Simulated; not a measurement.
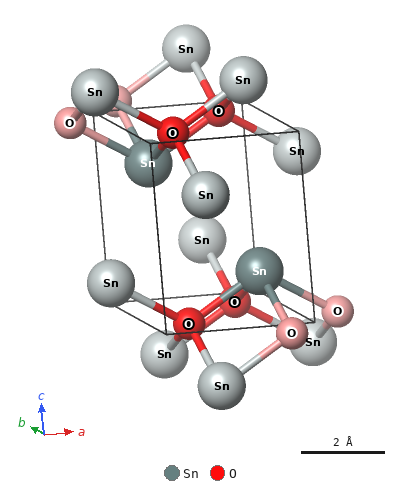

The image is a ball-and-stick drawing of a crystal, viewed from a general direction. Thin lines show the conventional unit cell, with boundary atoms drawn in all their periodic places. Bonded neighbours in the next cells are drawn too, in fainter colours. Cell: a = 3.841 Å, b = 3.837 Å, c = 4.767 Å, α = 90.00°, β = 95.01°, γ = 90.00°.

What is this?

The formula is SnO. The space group is P2_1/m (No. 11); the lattice is primitive monoclinic. Cell content: 2 Sn, 2 O, that is 2 formula units. The neighbours of Sn are four O at about 2.2 to 2.3 Å. The O atoms are each bonded to four Sn in a distorted tetrahedral arrangement at about 2.2 to 2.3 Å. The contacts within bonding distance build SnO layers parallel to (001).

The structure was taken from a structure as deposited in the Crystallography Open Database. The cell was then strained or its atoms displaced on purpose. It went into a calculation with the program.

A run of the PBE+D3(BJ) single point behind this (4 atoms in its input) took 31 s (wall time) on one thread of Arm Neoverse V2, with a peak memory of 0.73 GiB. The host was shared, and the program was a development build.
